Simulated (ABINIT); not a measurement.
**Run report: WC, geometry relaxation (part 2 of 2)**

WC (P-6m2, 2 atoms in the cell); Kohn-Sham DFT of a periodic cell, r2SCAN, JTH PAW PBE v2.0, no spin polarisation (ABINIT 10.8.3); cutoff 625.86 eV, 10×10×9 k-mesh, fermi-dirac of 0.05 eV. The structure derives from an entry of the Crystallography Open Database.

Geometry of the input (Å; fractional positions):
```
2.9065  0.0000  0.0000
-1.4532  2.5171  0.0000
0.0000  0.0000  2.8366
W  0.0000  0.0000  0.0000
C  0.6667  0.3333  0.5000
```

## What the program printed, continued
```
 Cartesian coordinates (xcart) [bohr]
  2.34789860273700E-44 -9.10088889299171E-28  0.00000000000000E+00
  2.75945756261918E+00  1.59317356662416E+00  2.68642212502633E+00
 Reduced coordinates (xred)
 -9.52071291712842E-29 -1.90414258342568E-28  0.00000000000000E+00
  6.66666666666667E-01  3.33333333333333E-01  5.00000000000000E-01
 Cartesian forces (fcart) [Ha/bohr]; max,rms= 1.65884E-27 1.07484E-27 (free atoms)
 -1.65883938255519E-27  8.45057085920632E-28 -0.00000000000000E+00
  1.65883938255519E-27 -8.45057085920633E-28 -0.00000000000000E+00
 Gradient of E wrt nuclear positions in reduced coordinates (gred)
  9.15499375872491E-27 -8.61646471409404E-27 -0.00000000000000E+00
 -9.15499375872491E-27  8.61646471409404E-27 -0.00000000000000E+00
 Scale of Primitive Cell (acell) [bohr]
  5.51891512523836E+00  5.51891512531274E+00  5.37284425005265E+00
 Real space primitive translations (rprimd) [bohr]
  5.51891512523836E+00  0.00000000000000E+00  0.00000000000000E+00
 -2.75945756261918E+00  4.77952069987248E+00  0.00000000000000E+00
  0.00000000000000E+00  0.00000000000000E+00  5.37284425005265E+00
 Unitary Cell Volume (ucvol) [Bohr^3]=  1.41723644940989E+02
 Angles (23,13,12)= [degrees]
  9.00000000000000E+01  9.00000000000000E+01  1.19999999999554E+02
 Lengths [Bohr]
  5.51891512523836E+00  5.51891512531274E+00  5.37284425005265E+00
 Stress tensor in cartesian coordinates (strten) [Ha/bohr^3]
  6.57011800990481E-06  0.00000000000000E+00  0.00000000000000E+00
  0.00000000000000E+00  6.57011635279287E-06  0.00000000000000E+00
  0.00000000000000E+00  0.00000000000000E+00  5.28384651423686E-05
 Total energy (etotal) [Ha]= -3.18156253388003E+01

 Difference of energy with previous step (new-old):
           Absolute (Ha)=-1.19436E-04
           Relative     =-3.75402E-06

--- Iteration: ( 3/60) Internal Cycle: (1/1)
--------------------------------------------------------------------------------

---SELF-CONSISTENT-FIELD CONVERGENCE--------------------------------------------

--- !BeginCycle
iteration_state: {dtset: 1, itime: 3, icycle: 1, }
solver: {iscf: 17, nstep: 100, nline: 4, wfoptalg: 10, }
tolerances: {tolvrs: 1.00E-07, }
...

     iter   Etot(hartree)      deltaE(h)  residm     nres2
 ETOT  1  -31.815643846160    -3.182E+01 2.353E-02 7.395E-03
 ETOT  2  -31.815630930360     1.292E-05 5.166E-04 8.270E-04
 ETOT  3  -31.815630849615     8.074E-08 1.945E-04 1.056E-04
 ETOT  4  -31.815630744329     1.053E-07 2.591E-04 9.367E-06
 ETOT  5  -31.815630775879    -3.155E-08 1.286E-04 2.105E-07
 ETOT  6  -31.815630776897    -1.018E-09 1.574E-04 3.857E-08

 At SCF step    6       nres2   =  3.86E-08 < tolvrs=  1.00E-07 =>converged.

Result for kinetic energy density :

--------------------------------------------------------------------------------
 Total kinetic energy density [Ha/Bohr^3]
)     Maximum=    7.7718E-01  at reduced coord.    0.6667    0.3333    0.5000
)     Minimum=    1.1393E-02  at reduced coord.    0.3333    0.6667    0.0000
   Integrated=    1.0084E+01
--------------------------------------------------------------------------------

 Cartesian components of stress tensor (hartree/bohr^3)
  sigma(1 1)= -1.22833319E-06  sigma(3 2)=  0.00000000E+00
  sigma(2 2)= -1.22833485E-06  sigma(3 1)=  0.00000000E+00
  sigma(3 3)=  7.75533011E-06  sigma(2 1)=  0.00000000E+00

--- !ResultsGS
iteration_state: {dtset: 1, itime: 3, icycle: 1, }
comment   : Summary of ground state results
lattice_vectors:
- [  5.5187737,   0.0000000,   0.0000000, ]
- [ -2.7593868,   4.7793982,   0.0000000, ]
- [  0.0000000,   0.0000000,   5.3654905, ]
lattice_lengths: [   5.51877,    5.51877,    5.36549, ]
lattice_angles: [ 90.000,  90.000, 120.000, ] # degrees, (23, 13, 12)
lattice_volume:   1.4152241E+02
convergence: {deltae: -1.018E-09, res2:  3.857E-08, residm:  1.574E-04, diffor: null, }
etotal    :  -3.18156308E+01
entropy   :   0.00000000E+00
fermie    :   3.57779835E-01
cartesian_stress_tensor: # hartree/bohr^3
- [ -1.22833319E-06,   0.00000000E+00,   0.00000000E+00, ]
- [  0.00000000E+00,  -1.22833485E-06,   0.00000000E+00, ]
- [  0.00000000E+00,   0.00000000E+00,   7.75533011E-06, ]
pressure_GPa:  -5.1964E-02
xred      :
- [ -2.9138E-28,  -3.5573E-29,   0.0000E+00,  W]
- [  6.6667E-01,   3.3333E-01,   5.0000E-01,  C]
cartesian_forces: # hartree/bohr
- [ -3.90325152E-28,   2.25354332E-28,  -0.00000000E+00, ]
- [  3.90325152E-28,  -2.25354332E-28,  -0.00000000E+00, ]
force_length_stats: {min:   4.50708663E-28, max:   4.50708663E-28, mean:   4.50708663E-28, }
...

 Integrated electronic density in atomic spheres:
 ------------------------------------------------
 Atom  Sphere_radius  Integrated_density
    1        2.41189         11.84857328
    2        1.50737          2.46190986

---OUTPUT-----------------------------------------------------------------------

 Cartesian coordinates (xcart) [bohr]
 -1.50991883580815E-27 -1.70016603239291E-28  0.00000000000000E+00
  2.75938684210381E+00  1.59313273611557E+00  2.68274522957303E+00
 Reduced coordinates (xred)
 -2.91383205666674E-28 -3.55728055767303E-29  0.00000000000000E+00
  6.66666666666667E-01  3.33333333333333E-01  5.00000000000000E-01
 Cartesian forces (fcart) [Ha/bohr]; max,rms= 3.90325E-28 2.60217E-28 (free atoms)
 -3.90325152250341E-28  2.25354331719166E-28 -0.00000000000000E+00
  3.90325152250341E-28 -2.25354331719166E-28 -0.00000000000000E+00
 Gradient of E wrt nuclear positions in reduced coordinates (gred)
  2.15411617852351E-27 -2.15411617852351E-27 -0.00000000000000E+00
 -2.15411617852351E-27  2.15411617852351E-27 -0.00000000000000E+00
 Scale of Primitive Cell (acell) [bohr]
  5.51877368420761E+00  5.51877368428199E+00  5.36549045914605E+00
 Real space primitive translations (rprimd) [bohr]
  5.51877368420761E+00  0.00000000000000E+00  0.00000000000000E+00
 -2.75938684210381E+00  4.77939820834671E+00  0.00000000000000E+00
  0.00000000000000E+00  0.00000000000000E+00  5.36549045914605E+00
 Unitary Cell Volume (ucvol) [Bohr^3]=  1.41522414074230E+02
 Angles (23,13,12)= [degrees]
  9.00000000000000E+01  9.00000000000000E+01  1.19999999999554E+02
 Lengths [Bohr]
  5.51877368420761E+00  5.51877368428199E+00  5.36549045914605E+00
 Stress tensor in cartesian coordinates (strten) [Ha/bohr^3]
 -1.22833318755289E-06  0.00000000000000E+00  0.00000000000000E+00
  0.00000000000000E+00 -1.22833484912654E-06  0.00000000000000E+00
  0.00000000000000E+00  0.00000000000000E+00  7.75533011315721E-06
 Total energy (etotal) [Ha]= -3.18156307768969E+01

 Difference of energy with previous step (new-old):
           Absolute (Ha)=-5.43810E-06
           Relative     =-1.70925E-07

--- Iteration: ( 4/60) Internal Cycle: (1/1)
--------------------------------------------------------------------------------

---SELF-CONSISTENT-FIELD CONVERGENCE--------------------------------------------

--- !BeginCycle
iteration_state: {dtset: 1, itime: 4, icycle: 1, }
solver: {iscf: 17, nstep: 100, nline: 4, wfoptalg: 10, }
tolerances: {tolvrs: 1.00E-07, }
...

     iter   Etot(hartree)      deltaE(h)  residm     nres2
 ETOT  1  -31.815631239762    -3.182E+01 5.627E-04 1.577E-04
 ETOT  2  -31.815630928446     3.113E-07 1.530E-05 1.223E-05
 ETOT  3  -31.815630928678    -2.315E-10 3.454E-05 1.096E-06
 ETOT  4  -31.815630928874    -1.959E-10 7.334E-06 9.517E-08

 At SCF step    4       nres2   =  9.52E-08 < tolvrs=  1.00E-07 =>converged.

Result for kinetic energy density :

--------------------------------------------------------------------------------
 Total kinetic energy density [Ha/Bohr^3]
)     Maximum=    7.7725E-01  at reduced coord.    0.6667    0.3333    0.5000
)     Minimum=    1.1387E-02  at reduced coord.    0.3333    0.6667    0.0000
   Integrated=    1.0084E+01
--------------------------------------------------------------------------------

 Cartesian components of stress tensor (hartree/bohr^3)
  sigma(1 1)= -5.45088879E-07  sigma(3 2)=  0.00000000E+00
  sigma(2 2)= -5.45090541E-07  sigma(3 1)=  0.00000000E+00
  sigma(3 3)= -1.96556038E-07  sigma(2 1)=  0.00000000E+00

--- !ResultsGS
iteration_state: {dtset: 1, itime: 4, icycle: 1, }
comment   : Summary of ground state results
lattice_vectors:
- [  5.5191970,   0.0000000,   0.0000000, ]
- [ -2.7595985,   4.7797648,   0.0000000, ]
- [  0.0000000,   0.0000000,   5.3640922, ]
lattice_lengths: [   5.51920,    5.51920,    5.36409, ]
lattice_angles: [ 90.000,  90.000, 120.000, ] # degrees, (23, 13, 12)
lattice_volume:   1.4150724E+02
convergence: {deltae: -1.959E-10, res2:  9.517E-08, residm:  7.334E-06, diffor: null, }
etotal    :  -3.18156309E+01
entropy   :   0.00000000E+00
fermie    :   3.57807750E-01
cartesian_stress_tensor: # hartree/bohr^3
- [ -5.45088879E-07,   0.00000000E+00,   0.00000000E+00, ]
- [  0.00000000E+00,  -5.45090541E-07,   0.00000000E+00, ]
- [  0.00000000E+00,   0.00000000E+00,  -1.96556038E-07, ]
pressure_GPa:   1.2619E-02
xred      :
- [ -3.4802E-28,   1.9008E-29,   0.0000E+00,  W]
- [  6.6667E-01,   3.3333E-01,   5.0000E-01,  C]
cartesian_forces: # hartree/bohr
- [  4.87869021E-28,   1.69002786E-28,  -0.00000000E+00, ]
- [ -4.87869021E-28,  -1.69002786E-28,  -0.00000000E+00, ]
force_length_stats: {min:   5.16312041E-28, max:   5.16312041E-28, mean:   5.16312041E-28, }
...

 Integrated electronic density in atomic spheres:
 ------------------------------------------------
 Atom  Sphere_radius  Integrated_density
    1        2.41189         11.84850747
    2        1.50737          2.46192574

---OUTPUT-----------------------------------------------------------------------

 Cartesian coordinates (xcart) [bohr]
 -1.97323355727106E-27  9.08552977257373E-29  0.00000000000000E+00
  2.75959848630123E+00  1.59325492894993E+00  2.68204610075349E+00
 Reduced coordinates (xred)
 -3.48017698264362E-28  1.90083198185193E-29  0.00000000000000E+00
  6.66666666666667E-01  3.33333333333333E-01  5.00000000000000E-01
 Cartesian forces (fcart) [Ha/bohr]; max,rms= 4.87869E-28 2.98093E-28 (free atoms)
  4.87869020895757E-28  1.69002786323030E-28 -0.00000000000000E+00
 -4.87869020895757E-28 -1.69002786323030E-28 -0.00000000000000E+00
 Gradient of E wrt nuclear positions in reduced coordinates (gred)
 -2.69264522315439E-27  5.38529044630877E-28 -0.00000000000000E+00
  2.69264522315439E-27 -5.38529044630877E-28  0.00000000000000E+00
 Scale of Primitive Cell (acell) [bohr]
  5.51919697260245E+00  5.51919697267683E+00  5.36409220150698E+00
 Real space primitive translations (rprimd) [bohr]
  5.51919697260245E+00  0.00000000000000E+00  0.00000000000000E+00
 -2.75959848630123E+00  4.77976478684978E+00  0.00000000000000E+00
  0.00000000000000E+00  0.00000000000000E+00  5.36409220150698E+00
 Unitary Cell Volume (ucvol) [Bohr^3]=  1.41507237681386E+02
 Angles (23,13,12)= [degrees]
  9.00000000000000E+01  9.00000000000000E+01  1.19999999999554E+02
 Lengths [Bohr]
  5.51919697260245E+00  5.51919697267683E+00  5.36409220150698E+00
 Stress tensor in cartesian coordinates (strten) [Ha/bohr^3]
 -5.45088878929623E-07  0.00000000000000E+00  0.00000000000000E+00
  0.00000000000000E+00 -5.45090540877979E-07  0.00000000000000E+00
  0.00000000000000E+00  0.00000000000000E+00 -1.96556037841689E-07
 Total energy (etotal) [Ha]= -3.18156309288737E+01

 Difference of energy with previous step (new-old):
           Absolute (Ha)=-1.51977E-07
           Relative     =-4.77680E-09

 At Broyd/MD step   4, gradients are converged :
  max grad (force/stress) = 5.4509E-05 < tolmxf= 5.0000E-04 ha/bohr (free atoms)

================================================================================

 ----iterations are completed or convergence reached----

 Mean square residual over all n,k,spin=   82.373E-10; max=  73.341E-07
 reduced coordinates (array xred) for    2 atoms
      -0.000000000000      0.000000000000      0.000000000000
       0.666666666667      0.333333333333      0.500000000000
 rms dE/dt=  1.8655E-27; max dE/dt=  1.0771E-27; dE/dt below (all hartree)
    1      -0.000000000000      0.000000000000      0.000000000000
    2       0.000000000000     -0.000000000000      0.000000000000

 cartesian coordinates (angstrom) at end:
    1     -0.00000000000000     0.00000000000000     0.00000000000000
    2      1.46031662920233     0.84311419898720     1.41927767414714

 cartesian forces (hartree/bohr) at end:
    1      0.00000000000000     0.00000000000000    -0.00000000000000
    2     -0.00000000000000    -0.00000000000000    -0.00000000000000
 frms,max,avg= 2.9809290E-28 4.8786902E-28   0.000E+00  0.000E+00  0.000E+00 h/b

 cartesian forces (eV/Angstrom) at end:
    1      0.00000000000000     0.00000000000000    -0.00000000000000
    2     -0.00000000000000    -0.00000000000000    -0.00000000000000
 frms,max,avg= 1.5328553E-26 2.5087234E-26   0.000E+00  0.000E+00  0.000E+00 e/A
 length scales=  5.519196972602  5.519196972677  5.364092201507 bohr
              =  2.920633258405  2.920633258444  2.838555348294 angstroms
 Fermi (or HOMO) energy (eV) =   9.73644   Average Vxc (eV)= -14.25971
 Eigenvalues (   eV  ) for nkpt=  70  k points:
 kpt#   1, nband= 13, wtk=  0.00111, kpt=  0.0000  0.0000  0.0000 (reduced coord)
 -66.31954  -29.58625  -29.49865  -29.49865   -5.43484    5.30634    6.25277    6.25277
   9.85325   13.07535   13.07535   15.63169   15.63169
 prteigrs : prtvol=0 or 1, do not print more k-points.

--- !EnergyTerms
iteration_state     : {dtset: 1, itime: 4, icycle: 1, }
comment             : Components of total free energy in Hartree
kinetic             :  1.00841785115598E+01
hartree             :  1.08441127755151E+01
xc                  : -9.18110206837606E+00
Ewald energy        : -6.57784753209263E+01
psp_core            :  6.54413551555098E+00
local_psp           : -3.09384347903754E+01
PAW spherical_terms :  4.66100462208893E+01
internal            : -3.18155391561625E+01
'-kT*entropy'       : -6.79341392976228E-05
total_energy        : -3.18156070903018E+01
total_energy_eV     : -8.65746773184575E+02
...

--- !EnergyTermsDC
iteration_state     : {dtset: 1, itime: 4, icycle: 1, }
comment             : '"Double-counting" decomposition of free energy'
band_energy         : -9.87681209363274E+00
Ewald energy        : -6.57784753209263E+01
psp_core            :  6.54413551555098E+00
xc_dc               : -1.34419554910216E+01
PAW spherical_terms :  5.07375443952953E+01
internal            : -3.18155629947344E+01
'-kT*entropy'       : -6.79341392976228E-05
total_energy_dc     : -3.18156309288737E+01
total_energy_dc_eV  : -8.65747421865161E+02
...

--- !EnergyTermsWithPAWCore
iteration_state     : {dtset: 1, itime: 4, icycle: 1, }
comment             : 'Components of total free energy, including PAW core contributions'
Total energy        : -1.61815538181860E+04
Total energy DC     : -1.61815538420246E+04
Total energy (eV)   : -4.40322511006788E+05
Total energy DC (eV): -4.40322511655468E+05
...

 Cartesian components of stress tensor (hartree/bohr^3)
  sigma(1 1)= -5.45088879E-07  sigma(3 2)=  0.00000000E+00
  sigma(2 2)= -5.45090541E-07  sigma(3 1)=  0.00000000E+00
  sigma(3 3)= -1.96556038E-07  sigma(2 1)=  0.00000000E+00

-Cartesian components of stress tensor (GPa)         [Pressure=  1.2619E-02 GPa]
- sigma(1 1)= -1.60370685E-02  sigma(3 2)=  0.00000000E+00
- sigma(2 2)= -1.60371174E-02  sigma(3 1)=  0.00000000E+00
- sigma(3 3)= -5.78287829E-03  sigma(2 1)=  0.00000000E+00

== END DATASET(S) ==============================================================
================================================================================

 -outvars: echo values of variables after computation  --------
            acell      5.5191969726E+00  5.5191969727E+00  5.3640922015E+00 Bohr
           etotal     -3.1815630929E+01
            fcart      4.8786902090E-28  1.6900278632E-28 -0.0000000000E+00
                      -4.8786902090E-28 -1.6900278632E-28 -0.0000000000E+00
            rprim      1.0000000000E+00  0.0000000000E+00  0.0000000000E+00
                      -4.9999999999E-01  8.6602540379E-01  0.0000000000E+00
                       0.0000000000E+00  0.0000000000E+00  1.0000000000E+00
           strten     -5.4508887893E-07 -5.4509054088E-07 -1.9655603784E-07
                       0.0000000000E+00  0.0000000000E+00  0.0000000000E+00
           xangst     -1.0441902296E-27  4.8078553014E-29  0.0000000000E+00
                       1.4603166292E+00  8.4311419899E-01  1.4192776741E+00
             xred     -3.4801769826E-28  1.9008319819E-29  0.0000000000E+00
                       6.6666666667E-01  3.3333333333E-01  5.0000000000E-01
 Calculation completed.
```

## Trajectory as extended XYZ (Å, eV, eV/Å), 4 frames, from step=0 to step=3
```
2
Lattice="2.9065 0.0000 0.0000 -1.4532 2.5171 0.0000 0.0000 0.0000 2.8366" Properties=species:S:1:pos:R:3:forces:R:3 step=0 energy=-865.74402
W     0.0000    0.0000    0.0000    0.0000   0.0000   0.0000
C     1.4532    0.8390    1.4183    0.0000   0.0000   0.0000
2
Lattice="2.9205 0.0000 0.0000 -1.4602 2.5292 0.0000 0.0000 0.0000 2.8432" Properties=species:S:1:pos:R:3:forces:R:3 step=1 energy=-865.74727
W     0.0000    0.0000    0.0000    0.0000   0.0000   0.0000
C     1.4602    0.8431    1.4216    0.0000   0.0000   0.0000
2
Lattice="2.9204 0.0000 0.0000 -1.4602 2.5291 0.0000 0.0000 0.0000 2.8393" Properties=species:S:1:pos:R:3:forces:R:3 step=2 energy=-865.74742
W     0.0000    0.0000    0.0000    0.0000   0.0000   0.0000
C     1.4602    0.8430    1.4196    0.0000   0.0000   0.0000
2
Lattice="2.9206 0.0000 0.0000 -1.4603 2.5293 0.0000 0.0000 0.0000 2.8386" Properties=species:S:1:pos:R:3:forces:R:3 step=3 energy=-865.74742
W     0.0000    0.0000    0.0000    0.0000   0.0000   0.0000
C     1.4603    0.8431    1.4193    0.0000   0.0000   0.0000
```

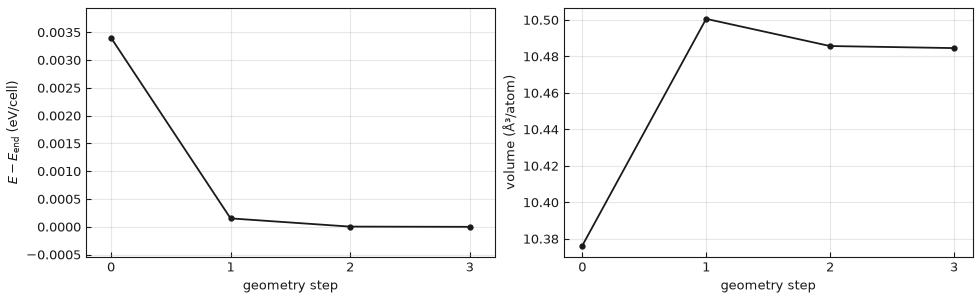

Fig. 1: Progress of the relaxation, step by step (steps are counted from 0). Over 3 geometry steps the energy falls by 3.4 meV per cell of the calculation. All forces vanish by symmetry, so only the cell relaxes. No atom moves by more than 0.005 Å relative to the cell. 

## Key numbers

| quantity | value |
| --- | --- |
| outcome | converged |
| space group (tolerance 0.01 Å) | P-6m2 (187) |
| electrons treated | 18 |
| free energy | −865.7474 eV |
| Fermi energy | 9.736 eV |
| gap on the k-point mesh | none (metallic) |
| pressure | 0.01 GPa |
| final volume | 20.97 Å³ |
| largest force (length of the vector) at the end | under 0.001 eV/Å |
| final cell | a = 2.921 Å, b = 2.921 Å, c = 2.839 Å, α = 90.00°, β = 90.00°, γ = 120.00° |
| hardware | 1 thread of AMD EPYC (Zen 3), 32 GiB of memory available, shared host |

Spin–orbit coupling is left out, which matters for W.
